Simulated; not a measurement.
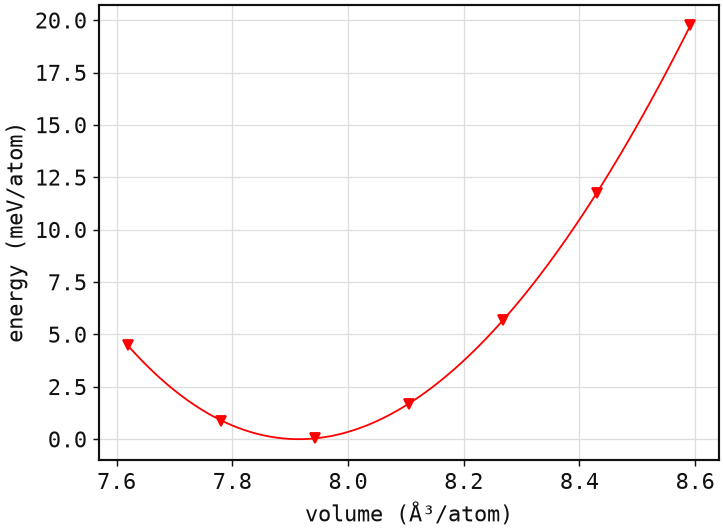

Plotted: energy against volume for Be, space group P6_3/mmc (No. 194).

The given structure:
```
Be
1.0
     2.28530    0.00000    0.00000
    -1.14265    1.97913    0.00000
     0.00000    0.00000    3.58420
Be
2
Direct
  0.66667 0.33333 0.75000
  0.33333 0.66667 0.25000
```

How it was computed, with an electronic-structure code: plane-wave DFT, no spin polarisation; energies at scaled volumes of the given cell, shape and fractions fixed, counted from the fit's minimum, third-order Birch-Murnaghan fit. Level: PBE.

- k mesh: 13×13×8
- occupations: Fermi–Dirac
- smearing width: 0.05 eV
- potentials: built-in PAW
- wave cutoff: 420 eV
- density cutoff: 1680 eV

From this curve and the settings, what does the calculation give for the pressure at the same points?

The pressure falls from 5.00 GPa at volume 7.6192 Å³/atom to −8.82 GPa at 8.5918 Å³/atom, and changes sign near 7.92 Å³/atom.

```csv
volume (Å³/atom),pressure (GPa)
7.6192,5.00
7.7813,2.16
7.9434,-0.44
8.1055,-2.81
8.2676,-4.99
8.4297,-6.99
8.5918,-8.82
```

Note: the atomic fractions, and in a volume scan the shape, are frozen while scaling, which makes layered, chain and framework solids too stiff.

Cost: the PBE equation of state behind this (2 atoms in its input) needed 3.1 s (wall time) on 2 threads of Arm Neoverse V2. The host was shared with other jobs. The program was a development build.
